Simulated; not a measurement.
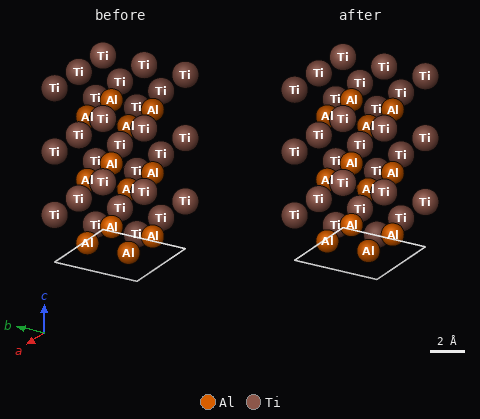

The structure of a slab of composition TiAl (cut from the P4/mmm phase) before (left) and after (right) a relaxation, at one scale.

Style: spheres-only. Shown: the 2 × 2 repeat of the cell, outlined in the plane, without the vacuum, from a free direction.

Case: (0 0 1) slab, atoms relaxed. The slab is the (0 0 1) face of TiAl.

The calculation used DFT PBE, scalar-relativistic, plane waves, PAW.

The input:
```yaml
crystal:
  lattice:
    - [2.8220914054, 0.0, 0.0]
    - [0.0, 2.8220914054, 0.0]
    - [0.0, 0.0, 25.1919128126]
  atoms:
    - { symbol: Al, position: [0.5, 0.5, 0.2977145902] }
    - { symbol: Ti, position: [0.0, 0.0, 0.3786287541] }
    - { symbol: Al, position: [0.5, 0.5, 0.459542918] }
    - { symbol: Ti, position: [0.0, 0.0, 0.540457082] }
    - { symbol: Al, position: [0.5, 0.5, 0.6213712459] }
    - { symbol: Ti, position: [0.0, 0.0, 0.7022854098] }
basis:
  ecutwfc: 420
kpoints:
  mp_grid: { grid: [12, 12, 1] }
hamiltonian:
  xc: pbe
scf:
  occupations: { method: gaussian, width: 0.1 }
output:
  forces: true
  eigenvalues: true
  write_density: true
  write_potential: true
  elf: true
  volumetric_format: npy
relax:
  adjacent_minimum: "off"
  f_tol: 0.02
  max_steps: 60
efield:
  axis: 3
  dipole_correction: true
  ramp_width: 0.04
```

Launched with:
```bash
dft run input.yaml --threads 1 --pin off --max-ram 2560MiB --backend cpu --events-out ev --progress --plain --runs-dir out
```

### Summarise the run.

Al1 moves most relative to the structure's centre: 0.12 Å along the normal (+c). Largest moves by element: Al 0.12 Å, Ti 0.09 Å. The lattice vectors keep their values. Some distances before and after: Al1–Ti2 2.853 → 2.744 Å, Al5–Ti6 2.853 → 2.782 Å, Ti2–Al3 2.853 → 2.884 Å, Al3–Ti4 2.853 → 2.844 Å. The energy falls by 54.3 meV per cell of the calculation in 3 geometry steps. The largest force component goes from 0.44 to 0.012 eV/Å.

The PBE relaxation behind this (6 atoms in its input) took 2.7 min (wall time) on one thread of Intel Xeon at 2.5 GHz (Skylake/Cascade Lake), with a peak memory of 0.49 GiB. The host was shared, and the program was a development build.
